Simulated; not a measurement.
# Run report: Sn₃Se, geometry relaxation (part 2 of 2)

Sn₃Se (Fm-3m, 4 atoms in the cell); DFT PBE+D3(BJ), scalar-relativistic, plane waves, PAW, no spin polarisation; cutoff 420 eV, 10×10×10 k-mesh, Gaussian smearing of 0.1 eV. The structure derives from a Materials Project entry.

Geometry of the input (Å; fractional positions):
```
0.0000  3.7331  3.7331
3.7331  0.0000  3.7331
3.7331  3.7331  0.0000
Sn 0.2500  0.2500  0.2500
Sn 0.7500  0.7500  0.7500
Sn 0.5000  0.5000  0.5000
Se 0.0000  0.0000  0.0000
```

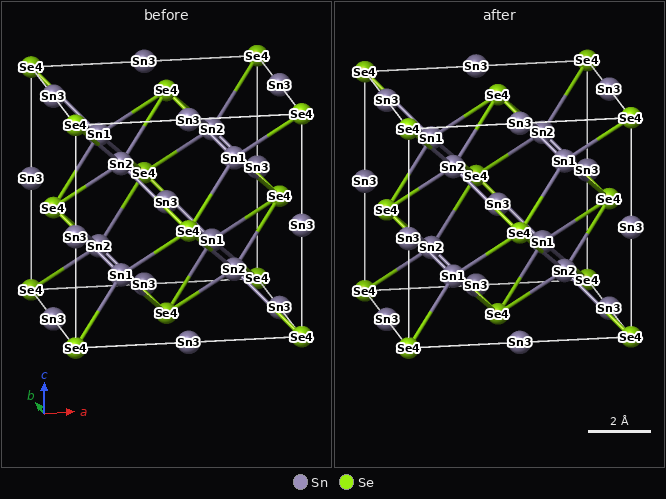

**Figure 1.** Before (left) and after (right) the relaxation, at one scale (ball-and-stick view of the cell 4 times as large as that of the calculation, set on its symmetry axes, seen slightly off an axis). The atoms keep their places relative to the cell (all moves are under 0.005 Å). The drawn cell changes as follows: a = b = c 7.466 → 7.344 Å (−1.6 %); the volume changes by −4.8 %. Among the contacts that change: Sn1–Se4 3.233 → 3.180 Å. The space group stays Fm-3m (No. 225). The energy falls by 10.6 meV per atom in 3 geometry steps. All forces vanish by symmetry, so only the cell relaxes. Pressure: −2.51 GPa at the start and 0.00 GPa at the end. A last SCF at the same geometry on a re-selected plane-wave basis shifts the energy by +0.2 meV per atom. (Atoms are counted from 1 in the order of the input.)

```
basis re-selected at this cell: Δ(F+E_penalty+E_count) = +9.469e-4 eV, ΔP = +0.001 GPa vs the last step (what re-selecting the basis moved, of the pressure what is left beyond the Pulay correction that the steps carried, after the strain that the cell walked since its last selection, with what the two solves' SCF thresholds leave and, on support functions, any second-order correction that the steps lacked; it is no measure of the basis error at this ecutwfc). This SCF's stress stands 1.16e-3 GPa from its target on what of the cell is left free (relax.cell.stress_tol is 5.00e-2 GPa) and its largest allowed force component is 3.24e-17 eV/Å (relax.f_tol is 5.00e-3 eV/Å): within both
SCF converged after 6 iterations
Free energy (F): -23543.160878 eV
Harris-Foulkes:  -23543.160878 eV  (|F-HF|=7.28e-12)
Internal energy: -23543.149651 eV  (E = F + TS)
E sigma→0 (E₀):  -23543.155265 eV
Entropy (-TS):   -0.011227 eV (-2.807 meV/atom)
Fermi energy:    11.265837 eV
--- Per-component energies (eV) ---
  E_band       = -561.185359
  E_kinetic    = 677.215380
  E_local      = -4571.561545  (includes V_loc(G=0)·N_el)
  E_nonlocal   = -692.988693
  E_hartree    = 2627.296857
  E_xc         = -1253.502616
  E_vxc        = -387.996353  (∫ρ·V_xc dr)
  E_paw        = -14316.204792  (= ΣΔE_a)
  E_vpaw       = -840.447417  (= ΣTr[D̂ρ^β])
  E_aug_tail   = -0.000540  (compensation charges beyond the density's cutoff)
  E_ewald      = -6011.780147
  E_disp       = -1.623556  (pairwise vdW)
  E_smearing   = -0.011227  (= −TS)
  E_closure    = 0.000000  (closes the sum)
  Σ components = -23543.160878   (vs F -23543.160878, Δ=0.00e0)
--- Forces (eV/Å), atoms counted from 1 ---
  atom   1  Sn     0.00000000    -0.00000000     0.00000000
  atom   2  Sn    -0.00000000     0.00000000    -0.00000000
  atom   3  Sn     0.00000000    -0.00000000    -0.00000000
  atom   4  Se    -0.00000000     0.00000000     0.00000000
  max |Σ_I F_I| component: 8.10e-18 eV/Å
--- Stress (GPa, compression-positive) ---
       -0.001157      -0.000000      -0.000000
       -0.000000      -0.001157      -0.000000
       -0.000000      -0.000000      -0.001157
  P = ⅓ Tr σ = -0.0012 GPa (-0.012 kbar)
--- Band table (eV; the first three rows and the last of 47) ---
  k-point 0: bands = ["-36.4875", "-36.4875", "-36.4875", "-36.4869", "-36.4869", "-10.3697", "-10.3697", "-10.3290", "-10.3290", "-10.3290", "-10.3217", "-10.3217", "-10.3217", "-10.2512", "-10.2512", "-10.0503", "-10.0503", "-10.0503", "-10.0482", "-10.0482", "-2.3041", "2.3401", "6.4866", "8.2109", "8.2109", "8.2109", "8.6398", "9.8319", "9.8319", "9.8319", "10.6389", "10.6389", "10.6389", "15.2958", "15.2958"]
  k-point 1: bands = ["-36.4875", "-36.4875", "-36.4875", "-36.4869", "-36.4869", "-10.3663", "-10.3663", "-10.3395", "-10.3335", "-10.3335", "-10.3180", "-10.3180", "-10.3095", "-10.2539", "-10.2539", "-10.0524", "-10.0499", "-10.0499", "-10.0481", "-10.0481", "-2.2592", "2.3089", "6.2434", "8.0332", "8.1113", "8.1113", "8.1735", "9.8775", "9.8775", "10.3500", "10.6768", "10.6768", "11.5449", "15.6005", "15.6005"]
  k-point 2: bands = ["-36.4875", "-36.4875", "-36.4875", "-36.4869", "-36.4869", "-10.3567", "-10.3567", "-10.3472", "-10.3406", "-10.3406", "-10.3131", "-10.3131", "-10.2980", "-10.2615", "-10.2615", "-10.0573", "-10.0527", "-10.0527", "-10.0441", "-10.0441", "-2.1341", "2.2226", "5.5594", "7.4285", "7.9256", "7.9256", "8.2503", "9.6877", "9.6877", "11.1070", "11.1070", "11.4964", "13.1654", "16.1937", "16.3586"]
  k-point 46: bands = ["-36.4875", "-36.4875", "-36.4875", "-36.4869", "-36.4869", "-10.3514", "-10.3508", "-10.3412", "-10.3344", "-10.3284", "-10.3199", "-10.3161", "-10.2911", "-10.2803", "-10.2689", "-10.0646", "-10.0599", "-10.0597", "-10.0437", "-10.0255", "-1.5706", "3.0643", "3.4172", "3.6226", "7.6381", "8.2485", "8.9942", "9.6198", "11.9896", "12.3705", "14.3836", "14.4699", "14.9333", "15.3947", "15.8838"]
--- Relaxed structure (4 steps of the walk, 4 accepted, 1 SCFs on fresh bases) ---
  F+E_penalty+E_count = -23543.16087826 eV   max|allowed force component| = 3.238e-17 eV/Å   (the final SCF, on the basis selected at the relaxed cell)
  cell:  # Å, volume = 99.0276 Å³
    - [-4.108144277442122e-34, 3.6720508525614193, 3.6720508525614193]
    - [3.6720508525614193, -9.394591609731192e-34, 3.6720508525614193]
    - [3.6720508525614193, 3.6720508525614193, 5.795985687418734e-34]
  atoms:
    - { symbol: Sn, position: [0.25, 0.25, 0.25] }
    - { symbol: Sn, position: [0.75, 0.75, 0.75] }
    - { symbol: Sn, position: [0.5, 0.5, 0.5] }
    - { symbol: Se, position: [1.1256996939812238e-34, -6.904081535729318e-35, -7.686246022400469e-35] }
```

Trajectory as extended XYZ (Å, eV, eV/Å), 5 frames, from step=1 to step=5
```
4
Lattice="0.0000 3.7331 3.7331 3.7331 0.0000 3.7331 3.7331 3.7331 0.0000" Properties=species:S:1:pos:R:3:forces:R:3 step=1 energy=-23543.11950 pressure_GPa=-2.51
Sn    1.8666    1.8666    1.8666    0.0000   0.0000   0.0000
Sn    5.5997    5.5997    5.5997    0.0000   0.0000   0.0000
Sn    3.7331    3.7331    3.7331    0.0000   0.0000   0.0000
Se    0.0000    0.0000    0.0000    0.0000   0.0000   0.0000
4
Lattice="0.0000 3.6553 3.6553 3.6553 0.0000 3.6553 3.6553 3.6553 0.0000" Properties=species:S:1:pos:R:3:forces:R:3 step=2 energy=-23543.15872 pressure_GPa=0.81
Sn    1.8276    1.8276    1.8276    0.0000   0.0000   0.0000
Sn    5.4829    5.4829    5.4829    0.0000   0.0000   0.0000
Sn    3.6553    3.6553    3.6553    0.0000   0.0000   0.0000
Se    0.0000    0.0000    0.0000    0.0000   0.0000   0.0000
4
Lattice="0.0000 3.6737 3.6737 3.6737 0.0000 3.6737 3.6737 3.6737 0.0000" Properties=species:S:1:pos:R:3:forces:R:3 step=3 energy=-23543.16177 pressure_GPa=-0.08
Sn    1.8368    1.8368    1.8368    0.0000   0.0000   0.0000
Sn    5.5105    5.5105    5.5105    0.0000   0.0000   0.0000
Sn    3.6737    3.6737    3.6737    0.0000   0.0000   0.0000
Se    0.0000    0.0000    0.0000    0.0000   0.0000   0.0000
4
Lattice="0.0000 3.6721 3.6721 3.6721 0.0000 3.6721 3.6721 3.6721 0.0000" Properties=species:S:1:pos:R:3:forces:R:3 step=4 energy=-23543.16182 pressure_GPa=-0.00
Sn    1.8360    1.8360    1.8360    0.0000   0.0000   0.0000
Sn    5.5081    5.5081    5.5081    0.0000   0.0000   0.0000
Sn    3.6721    3.6721    3.6721    0.0000   0.0000   0.0000
Se    0.0000    0.0000    0.0000    0.0000   0.0000   0.0000
4
Lattice="0.0000 3.6721 3.6721 3.6721 0.0000 3.6721 3.6721 3.6721 0.0000" Properties=species:S:1:pos:R:3:forces:R:3 step=5 energy=-23543.16088 pressure_GPa=-0.00
Sn    1.8360    1.8360    1.8360    0.0000   0.0000   0.0000
Sn    5.5081    5.5081    5.5081    0.0000   0.0000   0.0000
Sn    3.6721    3.6721    3.6721    0.0000   0.0000   0.0000
Se    0.0000    0.0000    0.0000    0.0000   0.0000   0.0000
```

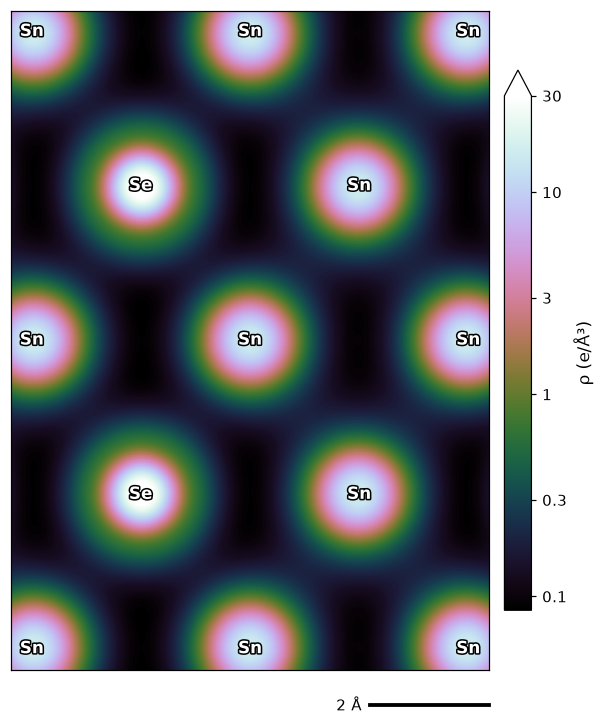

**Figure 2.** Valence electron density on the (101) plane of the conventional cell. Atoms in the plane: Sn and Se. Sn–Se (3.18 Å): ρ at the midpoint is about 0.17 e/Å³. Away from the nuclei the density in this plane falls to 0.09 e/Å³ at its lowest. The plotted fields are those of the smooth pseudo-waves, so they aren't physical inside the PAW spheres.

Key numbers

```tsv
quantity	value
outcome	converged
space group (tolerance 0.01 Å)	Fm-3m (225)
electrons treated	58
free energy	−23543.1609 eV
Fermi energy	11.266 eV
gap on the k-point mesh	none (metallic)
pressure	0.00 GPa
final volume	99.03 Å³
largest force (length of the vector) at the end	under 0.001 eV/Å
final cell	a = 5.193 Å, b = 5.193 Å, c = 5.193 Å, α = 60.00°, β = 60.00°, γ = 60.00°
wall time	32 s (CPU time 63 s)
peak memory	0.48 GiB
```

Hardware used: 2 threads of Arm Neoverse V1. The host was shared with other jobs. The program was a development build.
